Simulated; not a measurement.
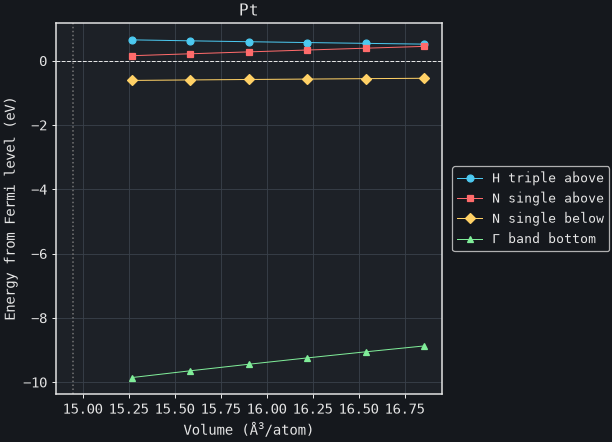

Levels at named k points against volume, from the Fermi level of each run. Each is named by its point, its degeneracy (spin aside) and its side of the Fermi level at the middle volume, where it is the nearest level on that side; the band bottom is the lowest valence level above the core-like shells. One run is left out (dotted line).

System: bcc Pt, space group Im-3m, 1 atom in the primitive cell. The cell is scaled at fixed shape and fractional positions; at the middle volume, cubic a = 3.168 Å. Method: PBEsol, built-in PAW, no spin polarisation, no spin-orbit coupling, 12×12×12 k mesh, 420 eV cutoff, Fermi-Dirac smearing of 0.05 eV.

| volume | H triple above (eV) | N single above (eV) | N single below (eV) | Γ band bottom (eV) |
| --- | --- | --- | --- | --- |
| 15.27 Å³/atom | 0.65 | 0.16 | −0.61 | −9.86 |
| 15.59 Å³/atom | 0.62 | 0.22 | −0.59 | −9.64 |
| 15.90 Å³/atom | 0.59 | 0.28 | −0.58 | −9.44 |
| 16.22 Å³/atom | 0.57 | 0.34 | −0.57 | −9.24 |
| 16.54 Å³/atom | 0.54 | 0.39 | −0.56 | −9.05 |
| 16.86 Å³/atom | 0.52 | 0.45 | −0.54 | −8.87 |

Estimate the levels at 14.95 Å³/atom.

Answer. Fits against the logarithm of the volume give +0.68 eV for H triple above, +0.10 eV for N single above, −0.62 eV for N single below and −10.06 eV for Γ band bottom. The run gives +0.68, +0.10, −0.62 and −10.07 eV; the largest miss is 0.01 eV.

How does the occupied bandwidth scale with volume?

Answer. The Fermi level lies 10.07 eV above the band bottom at the smallest volume and 8.87 eV at the largest, a power law of about V^−1.06.

Spin-orbit coupling is left out, which matters for Pt. The PAW data sets were made with another functional. This isn't the form of Pt at room conditions, which is fcc. The Fermi level is that of this mesh and smearing. The pressure runs from 5 to −22 GPa along the series.

Timing: 7 timed runs behind this (PBEsol single point) took 2.3 to 4 s of wall time each (median 2.9 s), on 2 threads of Intel Xeon at 2.5 GHz (Skylake/Cascade Lake). Launch command: `dft run input.yaml --threads 2 --pin off --max-ram 5632MiB --backend cpu --events-out ev --progress --plain --runs-dir out`. The hosts were shared, so the times are rough. The program was a development build.
